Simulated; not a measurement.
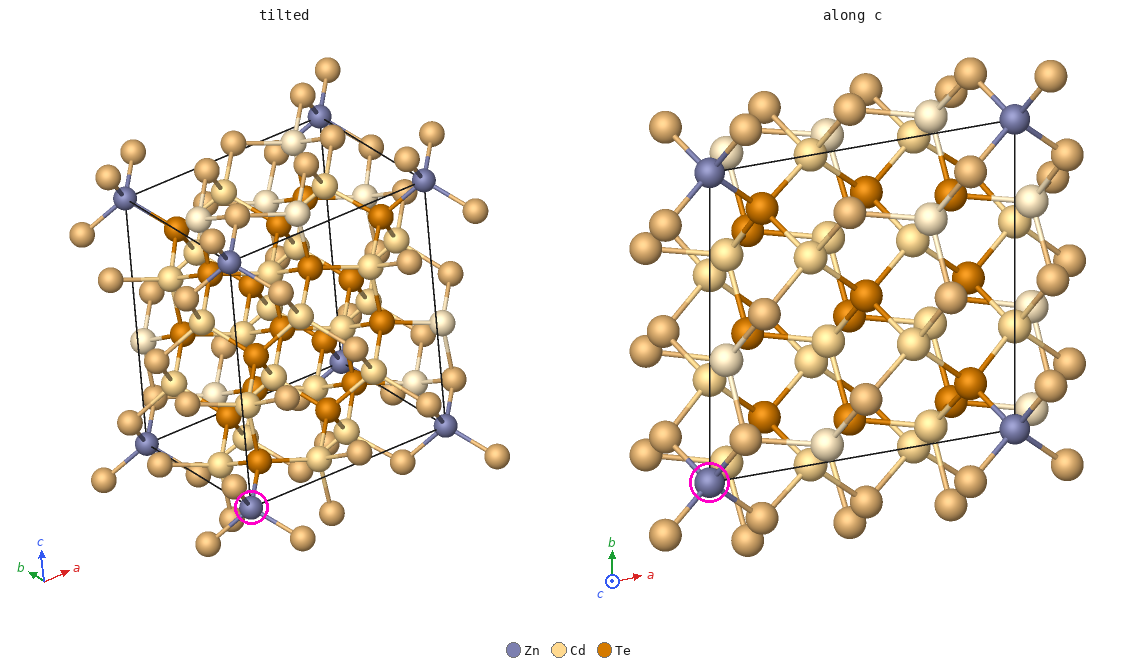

The figure gives a ball-and-stick picture of the atoms, viewed slightly off an axis and along the c axis. The wireframe shows the simulation cell. Atoms of adjacent cells appear where they bond to atoms in the box, in fainter colours.

The composition is ZnCd17Te18.

**How is Cd coordinated?**

Each Cd has four Te in a tetrahedral arrangement.

**Give the element and the coordination of the marked atom.**

It is the only zinc atom in the cell, bonded to four Te in a tetrahedral arrangement.

**In how many dimensions do the bonds extend?**

The bonds build a three-dimensional framework.

The model was built from a structure listed in the Materials Project, repeated into a supercell with a point defect put in. The atoms were relaxed in a fixed cell with DFT PBE, scalar-relativistic, plane waves, PAW.

The PBE relaxation behind this (36 atoms in its input) needed 7.6 min on 4 threads of Arm Neoverse V2, with a peak memory of 7.7 GiB. The host was shared with other jobs. The program was a development build.
